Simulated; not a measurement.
System: ReSe₂ (space group P-1).

How it was computed, with an electronic-structure code: plane-wave DFT, no spin polarisation; energies at scaled volumes of the given cell, shape and fractions fixed, counted from the fit's minimum, third-order Birch-Murnaghan fit. All runs: no spin polarisation.

```csv
setting,value
k mesh,5×5×4
occupations,Fermi–Dirac
smearing width,0.05 eV
potentials,built-in PAW
wave cutoff,420 eV
density cutoff,1680 eV
```

Predict the pressure against volume, with one curve for each functional. The cases: BLYP + D4; BPBE.

The fitted equilibrium volumes, smallest first, are BPBE 21.757, BLYP + D4 21.804 Å³/atom. The fitted bulk moduli, smallest first, are BLYP + D4 126.5, BPBE 128.1 GPa. For BLYP + D4, the pressure falls from 18.79 GPa at volume 19.44 Å³/atom to −0.68 GPa at 21.92 Å³/atom, and changes sign near 21.81 Å³/atom. For BPBE, the pressure falls from 18.62 GPa at volume 19.44 Å³/atom to −0.96 GPa at 21.92 Å³/atom, and changes sign near 21.76 Å³/atom.

BLYP + D4:
```json
{"volume (Å³/atom)": "19.44", "pressure (GPa)": "18.79"}
{"volume (Å³/atom)": "19.86", "pressure (GPa)": "14.63"}
{"volume (Å³/atom)": "20.27", "pressure (GPa)": "10.89"}
{"volume (Å³/atom)": "20.68", "pressure (GPa)": "7.52"}
{"volume (Å³/atom)": "21.10", "pressure (GPa)": "4.50"}
{"volume (Å³/atom)": "21.51", "pressure (GPa)": "1.77"}
{"volume (Å³/atom)": "21.92", "pressure (GPa)": "-0.68"}
```

BPBE:
```json
{"volume (Å³/atom)": "19.44", "pressure (GPa)": "18.62"}
{"volume (Å³/atom)": "19.86", "pressure (GPa)": "14.43"}
{"volume (Å³/atom)": "20.27", "pressure (GPa)": "10.67"}
{"volume (Å³/atom)": "20.68", "pressure (GPa)": "7.28"}
{"volume (Å³/atom)": "21.10", "pressure (GPa)": "4.24"}
{"volume (Å³/atom)": "21.51", "pressure (GPa)": "1.50"}
{"volume (Å³/atom)": "21.92", "pressure (GPa)": "-0.96"}
```

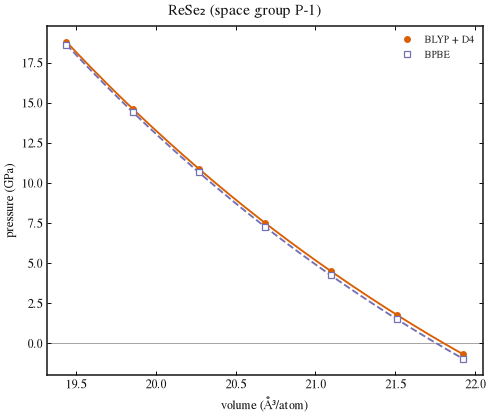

Caveats: the functional was run on potentials made for another functional; the atomic fractions, and in a volume scan the shape, are frozen while scaling, which makes layered, chain and framework solids too stiff.

Wall time of the runs with 12 atoms in the input: BPBE single point (7 runs), 46 to 75 s each; BLYP+D4 single point (7 runs), 45 to 77 s each; BPBE equation of state, 6.4 min; BLYP+D4 equation of state, 7.1 min. They ran on 2 threads of Arm Neoverse V1. The times give a sense of scale, and aren't a controlled comparison. The hosts were shared, so the times are rough. The program was a development build.
